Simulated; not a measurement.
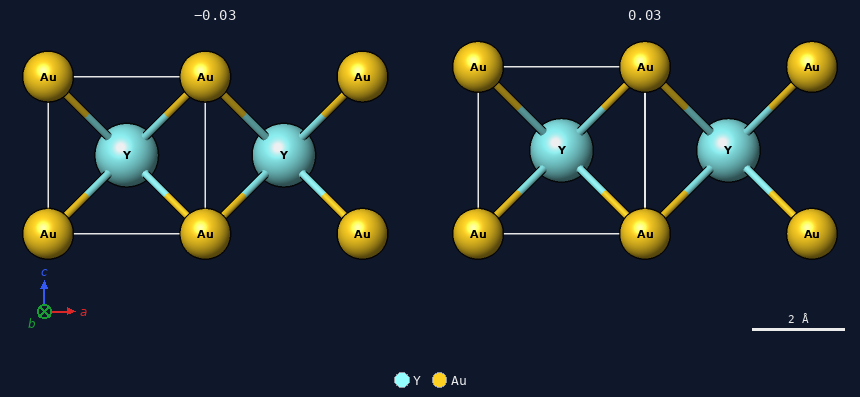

A crystal of YAu (set up in Pm-3m), under equal strain along all axes (cell held, atoms fixed by symmetry), with energies (extrapolated to zero smearing) counted from the relaxed crystal, which is the row at zero. The picture shows the first and the last member. Style: ball-and-stick. Shown: the cell of the calculation, repeated 2 × 1 × 1 with one cell outlined, along the b axis.

Computed with an electronic-structure code: DFT PBEsol, scalar-relativistic, plane waves, PAW. Set-up: plane-wave cutoff 420 eV; k-point mesh 12 × 12 × 12; occupations gaussian; smearing width 0.1 eV; no spin polarisation.

| strain | energy (meV/atom) | a (Å) |
| --- | --- | --- |
| −0.03 | 60.92 | 3.443 |
| −0.02 | 26.14 | 3.479 |
| −0.01 | ? | ? |
| 0.0 | 0.00 | 3.550 |
| 0.01 | 5.93 | 3.585 |
| 0.02 | 22.90 | 3.621 |
| 0.03 | 49.80 | 3.656 |

> One row is withheld. What does the calculation give there?

A parabola through three neighbouring rows (−0.03, −0.02, 0.0) gives, with Lagrange weights, (−0.3333)(60.92) + (1.0000)(26.14) + (0.3333)(0.00) = 5.84 meV/atom. The calculation gives 6.30 meV/atom (a = 3.514 Å). The estimate is 0.46 meV/atom too low. From the first member to the last: Y–Y 3.443 → 3.656 Å, Au–Y 2.982 → 3.166 Å.

The whole series:

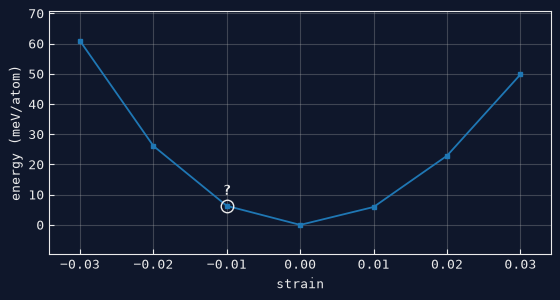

Timing: 7 of the runs behind this (PBEsol single point; inputs of 2 atoms) took 2.3 to 3.2 s of wall time each (median 2.5 s), on one thread (processor not recorded). The program was a development build.
